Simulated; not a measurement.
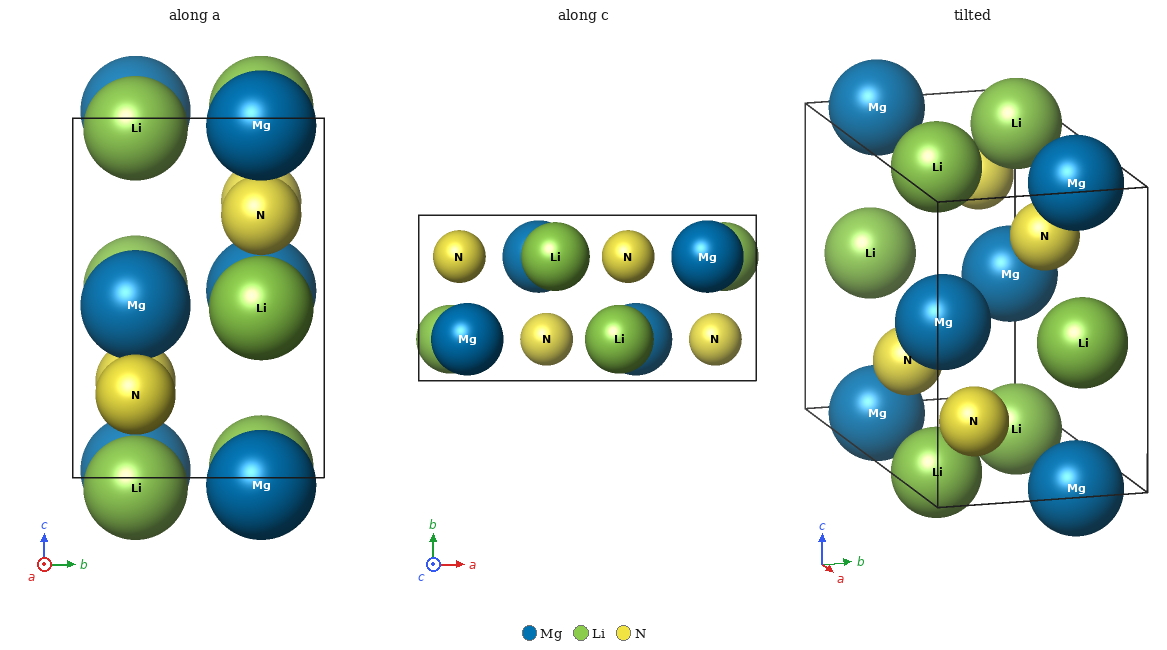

The figure gives a spheres-only picture of the atoms, viewed along the a axis, along the c axis and slightly off an axis. The conventional unit cell is outlined; an atom on or near a face, edge or corner is repeated at each equivalent position.

Lattice: a = 7.205 Å, b = 3.530 Å, c = 5.047 Å, α = 90.00°, β = 90.00°, γ = 90.00°.

### What is the chemical formula?

LiMgN. The cell holds 4 Li, 4 Mg, 4 N, counting shared atoms by their share.

### What space-group symmetry does the structure have?

Pnma (No. 62), with Mg on 4c, Li on 4c and N on 4c.

About the cell: it is a structure as deposited in the Crystallography Open Database, scaled to 102.0 % of the listed volume, and it is unrelaxed. An electronic-structure calculation with the program was run on it.

Time and hardware: the run behind this (12 atoms in its input) took 1.8 min (wall time) on one thread (processor not recorded). The program was a development build.
